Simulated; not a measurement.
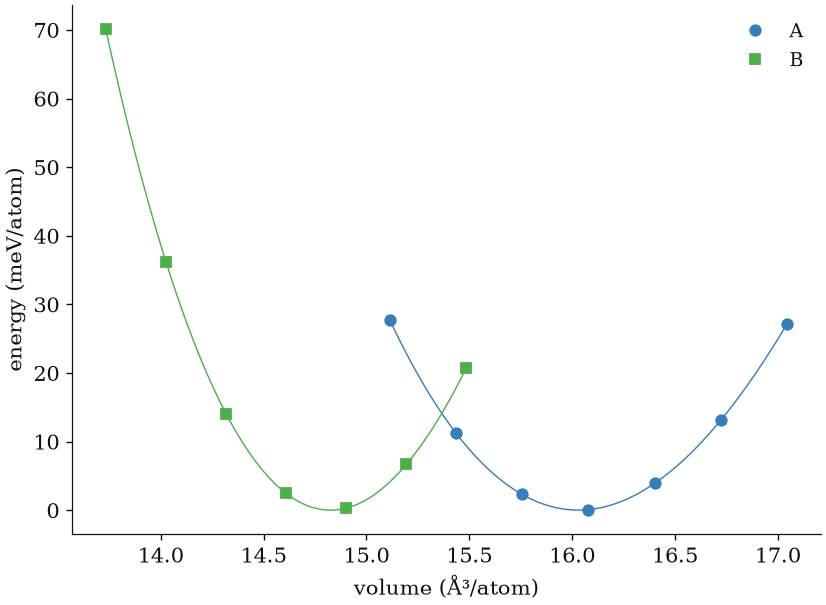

The figure compares two calculations of the energy against volume, each curve from its own zero. The first is for TiOs, space group Pm-3m (No. 221).

The cell holds 2 atoms.

Method: plane-wave DFT, no spin polarisation; energies at scaled volumes of the given cell, shape and fractions fixed, counted from the fit's minimum, third-order Birch-Murnaghan fit. Level: PBE.

- k mesh: 9×9×9
- occupations: Fermi–Dirac
- smearing width: 0.05 eV
- potentials: built-in PAW
- wave cutoff: 420 eV
- density cutoff: 1680 eV

In the second, Os is replaced by Pd on all its sites, which gives TiPd in the same structure. The second calculation uses k mesh 8×8×8.

Which of A and B is the second calculation, and what did the change do?

Answer. A. The equilibrium volume rises from 14.82 to 16.03 Å³/atom (+8.2 %) and the bulk modulus falls from 244 to 152 GPa (−38 %).

V0 and the bulk modulus come from third-order Birch–Murnaghan fits.

Run times: of two timed runs behind this (PBE equation of state; inputs of 2 atoms), the shorter took 5.9 s of wall time and the longer 17 s, on 1 to 2 threads of Arm Neoverse V1 or Intel Xeon at 2.3 GHz. The hosts were shared, and the program was a development build.
